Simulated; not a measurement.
## Single-point calculation, with input and output: MoSe2 (part 2 of 2)

The same run, continued: MoSe2 (slab, 9 atoms in the cell); DFT PBE+D3(BJ), spin-orbit coupling, plane waves, PAW; cutoff 420 eV, 9×9×1 k-mesh, Gaussian smearing of 0.02 eV. The structure derives from an entry of the Crystallography Open Database.

Geometry of the input (Å; fractional positions):
```
3.2789  0.0000  0.0000
-1.6394  2.8396  0.0000
0.0000  0.0000  58.1601
Se 0.3333  0.6667  0.3616
Mo 0.6667  0.3333  0.3904
Se 0.3333  0.6667  0.4192
Se 0.6667  0.3333  0.4712
Mo 0.3333  0.6667  0.5000
Se 0.6667  0.3333  0.5288
Se 0.3333  0.6667  0.5808
Mo 0.6667  0.3333  0.6096
Se 0.3333  0.6667  0.6384
```

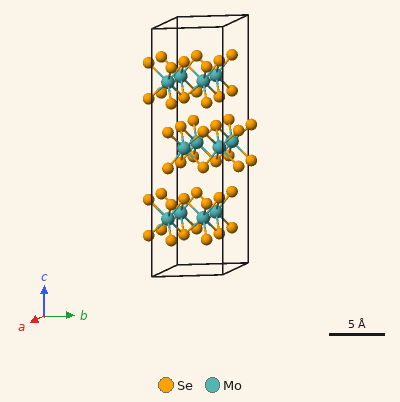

Figure 1. The structure as given in the input (ball-and-stick view of the 2 × 2 repeat of the cell, with the vacuum cut short, seen slightly off an axis; bonded neighbours outside the cell are drawn too).

## Output, continued
```
  k-point 0: bands = ["-66.0701", "-66.0701", "-66.0675", "-66.0675", "-66.0675", "-66.0675", "-53.2136", "-53.2136", "-53.2134", "-53.2134", "-53.2045", "-53.2045", "-53.2045", "-53.2045", "-53.1851", "-53.1851", "-53.1851", "-53.1851", "-53.1799", "-53.1799", "-53.1798", "-53.1798", "-53.1712", "-53.1712", "-53.1712", "-53.1712", "-53.1455", "-53.1455", "-53.1455", "-53.1455", "-52.3275", "-52.3275", "-52.3272", "-52.3272", "-52.3184", "-52.3184", "-52.3184", "-52.3184", "-52.3002", "-52.3002", "-52.3002", "-52.3002", "-52.2996", "-52.2996", "-52.2988", "-52.2988", "-52.2904", "-52.2904", "-52.2904", "-52.2904", "-52.2840", "-52.2840", "-52.2831", "-52.2831", "-52.2749", "-52.2749", "-52.2749", "-52.2749", "-52.2668", "-52.2668", "-52.2668", "-52.2668", "-52.2487", "-52.2487", "-52.2487", "-52.2487", "-41.8301", "-41.8301", "-41.8264", "-41.8264", "-41.8264", "-41.8264", "-39.3975", "-39.3975", "-39.3940", "-39.3940", "-39.3940", "-39.3940", "-39.2560", "-39.2560", "-39.2512", "-39.2512", "-39.2512", "-39.2512", "-19.7614", "-19.7614", "-19.6247", "-19.6247", "-19.4911", "-19.4911", "-18.7908", "-18.7908", "-18.5804", "-18.5804", "-18.4205", "-18.4205", "-11.3123", "-11.3123", "-10.8741", "-10.8741", "-10.3870", "-10.3870", "-8.1019", "-8.1019", "-7.4527", "-7.4527", "-7.4093", "-7.4093", "-7.4030", "-7.4030", "-7.3878", "-7.3878", "-7.3857", "-7.3857", "-7.3788", "-7.3788", "-7.2100", "-7.2100", "-6.5271", "-6.5271", "-6.5062", "-6.5062", "-6.4733", "-6.4733", "-6.3335", "-6.3335", "-6.3229", "-6.3229", "-6.2904", "-6.2904", "-6.2768", "-6.2768", "-5.8467", "-5.8467", "-5.1707", "-5.1707", "-4.9379", "-4.9379", "-2.5505", "-2.5505", "-2.5156", "-2.5156", "-2.4785", "-2.4785", "-2.3246", "-2.3246", "-2.2898", "-2.2898", "-2.2546", "-2.2546"]
  k-point 1: bands = ["-66.0672", "-66.0672", "-66.0645", "-66.0645", "-66.0645", "-66.0645", "-53.2133", "-53.2133", "-53.2132", "-53.2132", "-53.2043", "-53.2043", "-53.2043", "-53.2043", "-53.1849", "-53.1849", "-53.1849", "-53.1849", "-53.1800", "-53.1800", "-53.1797", "-53.1797", "-53.1712", "-53.1712", "-53.1710", "-53.1710", "-53.1456", "-53.1456", "-53.1454", "-53.1454", "-52.3272", "-52.3272", "-52.3269", "-52.3269", "-52.3181", "-52.3181", "-52.3181", "-52.3181", "-52.2999", "-52.2999", "-52.2999", "-52.2999", "-52.2996", "-52.2996", "-52.2989", "-52.2989", "-52.2905", "-52.2905", "-52.2905", "-52.2905", "-52.2839", "-52.2839", "-52.2830", "-52.2830", "-52.2749", "-52.2749", "-52.2747", "-52.2747", "-52.2669", "-52.2669", "-52.2669", "-52.2669", "-52.2487", "-52.2487", "-52.2485", "-52.2485", "-41.8386", "-41.8386", "-41.8349", "-41.8349", "-41.8348", "-41.8348", "-39.4009", "-39.4009", "-39.3974", "-39.3974", "-39.3974", "-39.3974", "-39.2773", "-39.2773", "-39.2724", "-39.2724", "-39.2724", "-39.2724", "-19.5883", "-19.5883", "-19.4540", "-19.4540", "-19.3213", "-19.3213", "-18.6856", "-18.6856", "-18.4837", "-18.4837", "-18.3325", "-18.3325", "-11.1062", "-11.1062", "-10.6756", "-10.6756", "-10.1855", "-10.1855", "-8.3150", "-8.3150", "-7.8513", "-7.8513", "-7.8340", "-7.8340", "-7.8076", "-7.8076", "-7.6361", "-7.6361", "-7.2650", "-7.2650", "-7.2213", "-7.2213", "-7.2075", "-7.2075", "-7.1557", "-7.1557", "-6.7030", "-6.7030", "-6.6761", "-6.6761", "-6.6595", "-6.6595", "-6.3752", "-6.3752", "-6.3046", "-6.3046", "-6.0159", "-6.0159", "-5.8235", "-5.8235", "-5.3110", "-5.3110", "-5.2116", "-5.2116", "-2.8212", "-2.8212", "-2.7991", "-2.7991", "-2.7798", "-2.7798", "-2.7705", "-2.7705", "-2.6568", "-2.6568", "-2.6343", "-2.6343"]
  k-point 2: bands = ["-66.0599", "-66.0599", "-66.0572", "-66.0572", "-66.0572", "-66.0572", "-53.2128", "-53.2128", "-53.2127", "-53.2127", "-53.2038", "-53.2038", "-53.2038", "-53.2038", "-53.1844", "-53.1844", "-53.1844", "-53.1844", "-53.1800", "-53.1800", "-53.1794", "-53.1794", "-53.1712", "-53.1712", "-53.1709", "-53.1709", "-53.1456", "-53.1456", "-53.1453", "-53.1453", "-52.3264", "-52.3264", "-52.3263", "-52.3263", "-52.3174", "-52.3174", "-52.3173", "-52.3173", "-52.2996", "-52.2996", "-52.2992", "-52.2992", "-52.2991", "-52.2991", "-52.2991", "-52.2991", "-52.2906", "-52.2906", "-52.2906", "-52.2906", "-52.2837", "-52.2837", "-52.2826", "-52.2826", "-52.2747", "-52.2747", "-52.2743", "-52.2743", "-52.2670", "-52.2670", "-52.2670", "-52.2670", "-52.2485", "-52.2485", "-52.2481", "-52.2481", "-41.8607", "-41.8607", "-41.8569", "-41.8569", "-41.8569", "-41.8569", "-39.4164", "-39.4164", "-39.4128", "-39.4128", "-39.4127", "-39.4127", "-39.3225", "-39.3225", "-39.3177", "-39.3177", "-39.3177", "-39.3177", "-19.1088", "-19.1088", "-18.9841", "-18.9841", "-18.8563", "-18.8563", "-18.3945", "-18.3945", "-18.2189", "-18.2189", "-18.0938", "-18.0938", "-10.6152", "-10.6152", "-10.2321", "-10.2321", "-9.7679", "-9.7679", "-8.8879", "-8.8879", "-8.8374", "-8.8374", "-8.7197", "-8.7197", "-8.6829", "-8.6829", "-8.3686", "-8.3686", "-8.1901", "-8.1901", "-7.2723", "-7.2723", "-7.2254", "-7.2254", "-7.1971", "-7.1971", "-6.8596", "-6.8596", "-6.7959", "-6.7959", "-6.7779", "-6.7779", "-6.7055", "-6.7055", "-6.5559", "-6.5559", "-6.2556", "-6.2556", "-6.0437", "-6.0437", "-5.9350", "-5.9350", "-5.9281", "-5.9281", "-3.5965", "-3.5965", "-3.3879", "-3.3879", "-3.1187", "-3.1187", "-3.0139", "-3.0139", "-2.9218", "-2.9218", "-2.8951", "-2.8951"]
  k-point 11: bands = ["-66.0421", "-66.0421", "-66.0394", "-66.0394", "-66.0394", "-66.0394", "-53.2123", "-53.2115", "-53.2114", "-53.2111", "-53.2028", "-53.2028", "-53.2025", "-53.2025", "-53.1834", "-53.1834", "-53.1831", "-53.1831", "-53.1802", "-53.1797", "-53.1797", "-53.1785", "-53.1710", "-53.1710", "-53.1707", "-53.1707", "-53.1454", "-53.1454", "-53.1450", "-53.1450", "-52.3252", "-52.3244", "-52.3243", "-52.3242", "-52.3157", "-52.3157", "-52.3154", "-52.3154", "-52.3009", "-52.2998", "-52.2992", "-52.2986", "-52.2975", "-52.2975", "-52.2972", "-52.2972", "-52.2913", "-52.2913", "-52.2906", "-52.2906", "-52.2834", "-52.2830", "-52.2821", "-52.2813", "-52.2739", "-52.2739", "-52.2737", "-52.2737", "-52.2676", "-52.2676", "-52.2669", "-52.2669", "-52.2477", "-52.2477", "-52.2475", "-52.2475", "-41.9242", "-41.9202", "-41.9202", "-41.9057", "-41.9019", "-41.9019", "-39.4814", "-39.4761", "-39.4761", "-39.4435", "-39.4385", "-39.4385", "-39.4249", "-39.4215", "-39.4215", "-39.4121", "-39.4088", "-39.4088", "-17.5360", "-17.5098", "-17.5097", "-17.4910", "-17.4688", "-17.4687", "-17.4522", "-17.4494", "-17.4164", "-17.4163", "-17.4096", "-17.4096", "-10.5478", "-10.5274", "-10.4799", "-10.3585", "-10.3276", "-10.3057", "-10.0830", "-10.0327", "-10.0073", "-9.9276", "-9.8760", "-9.8475", "-9.4897", "-9.4850", "-9.3727", "-9.2898", "-9.2223", "-9.2120", "-9.0132", "-8.9480", "-8.9216", "-8.8637", "-8.7324", "-8.6646", "-8.5158", "-8.3699", "-8.3153", "-8.2050", "-8.1990", "-8.0436", "-7.5058", "-7.4771", "-7.4111", "-7.3853", "-7.3509", "-7.3259", "-5.4284", "-5.4101", "-5.3821", "-5.2011", "-5.1794", "-5.1583", "-3.7346", "-3.7252", "-3.7225", "-3.7155", "-3.7065", "-3.7006", "-3.1886", "-3.1870", "-2.7850", "-2.7739", "-2.3600", "-2.3584"]
```

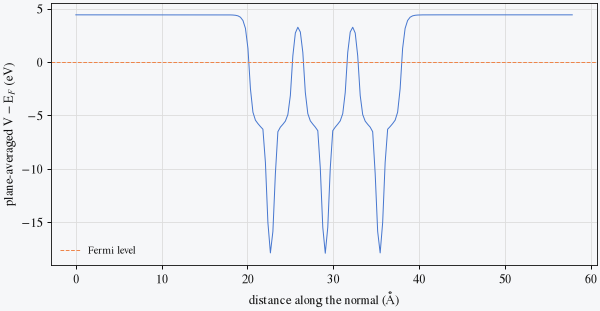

Figure 2. Plane average of the electrostatic potential energy of an electron across the cell, from the Fermi level. The vacuum level lies 4.43 eV above the Fermi level.

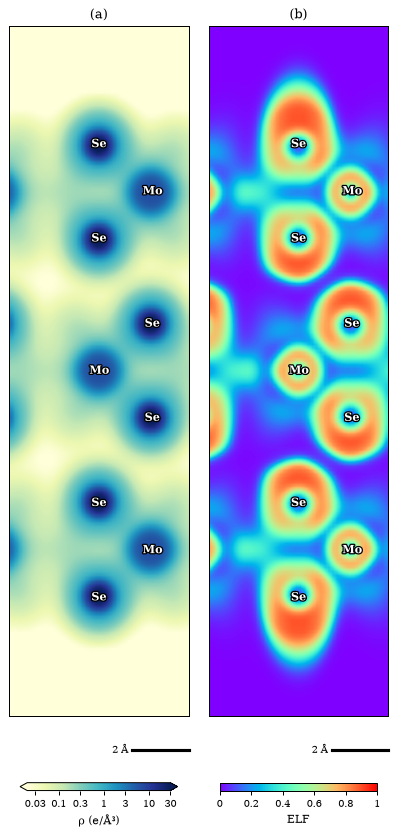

Figure 3. (a) valence electron density; (b) electron localisation function on the (110) plane of the calculation cell, a cut from vacuum to vacuum. The plane passes through Se and Mo nuclei. Mo–Se (2.53 Å): ρ is about 0.53 e/Å³ halfway; the ELF is about 0.50 at the midpoint. The density dies away to nearly zero in the vacuum. The strong features right at Mo lie inside the PAW spheres (semicore, d or f shells) and say nothing about bonding. Core electrons are frozen (PAW), so the fields are smoothed inside the atomic spheres.

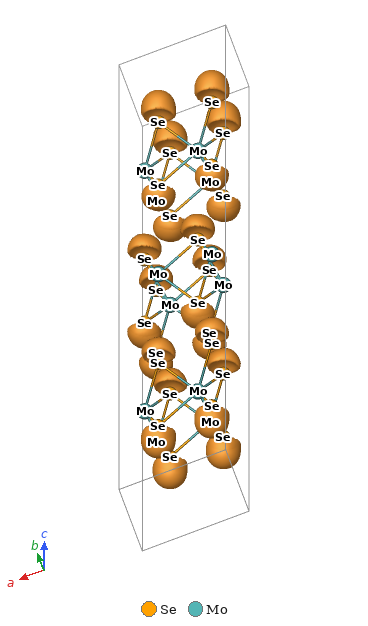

Figure 4. Isosurface of the electron localisation function at 0.8 (orange), seen at an oblique angle. Only the valence region is drawn (cores and ρ < 0.01 e/Å³ removed). Sticks mark near contacts. Counts are for one cell; the picture repeats the cell along the surface. Along the contacts the grid gives the following. Mo–Se (2.53 Å): the ELF is about 0.50 at the midpoint.

Timing: the run behind this (9 atoms in its input) took 6.9 min of wall time on 4 threads of Arm Neoverse V2, with a peak memory of 5.9 GiB. The command was `dft run input.yaml --threads 4 --pin off --max-ram 10240MiB --backend cpu --events-out ev --progress --plain --runs-dir out`. The host was shared with other jobs. The program was a development build.
